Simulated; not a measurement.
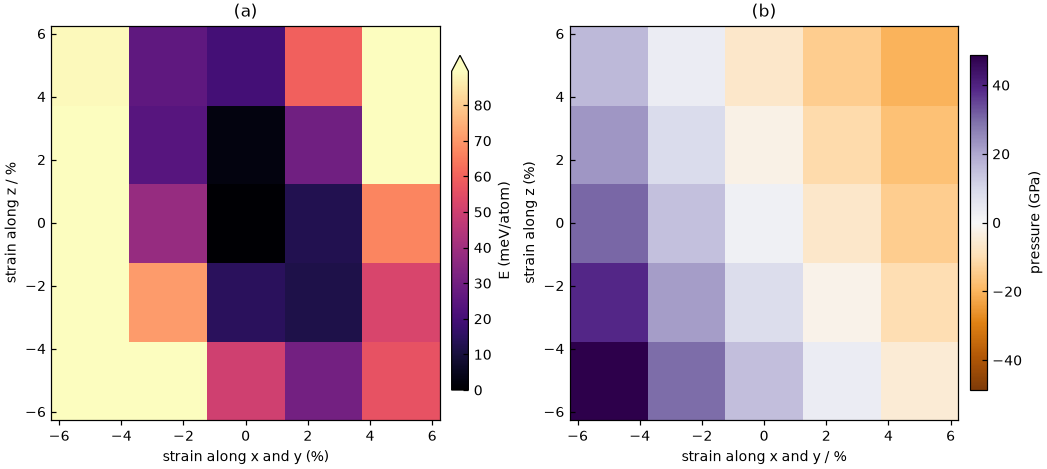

AlRu (Pm-3m, No. 221; 2 atoms in the cell). The cell is strained homogeneously, by one strain along x and y and another along z, with fractional coordinates fixed (x, y and z along the cube axes). Coordinates scanned: (1) strain along x and y; (2) strain along z. The scan uses a 5 × 5 grid. Points are written as (first, second). All energies are given in meV/atom relative to the lowest grid point. The reference cell is the one listed in the database, not relaxed at this level. The calculation used DFT PBE, scalar-relativistic, plane waves, PAW. Settings: cutoff 420 eV, k-mesh 16×16×16, gaussian smearing 0.15 eV, no spin polarisation.

Panel (a) is the energy and panel (b) the computed pressure on the same grid.

The picture shows one coloured cell a grid point, one colour for all values above the top of the scale.

Question: How does the pressure vary over the map, and what is it at the lowest grid point?

Answer: It runs from −20 GPa at (5.0 %, 5.0 %) to 49 GPa at (−5.0 %, −5.0 %). At the lowest grid point, (0.0 %, 0.0 %), it is 3 GPa.

```csv
"strain along z ↓, strain along x and y →",−5.0,−2.5,0.0,2.5,5.0
5.0,17,4,−7,−14,−20
2.5,23,9,−2,−11,−17
0.0,30,15,3,−7,−14
−2.5,39,22,8,−2,−10
−5.0,49,30,15,4,−5
```
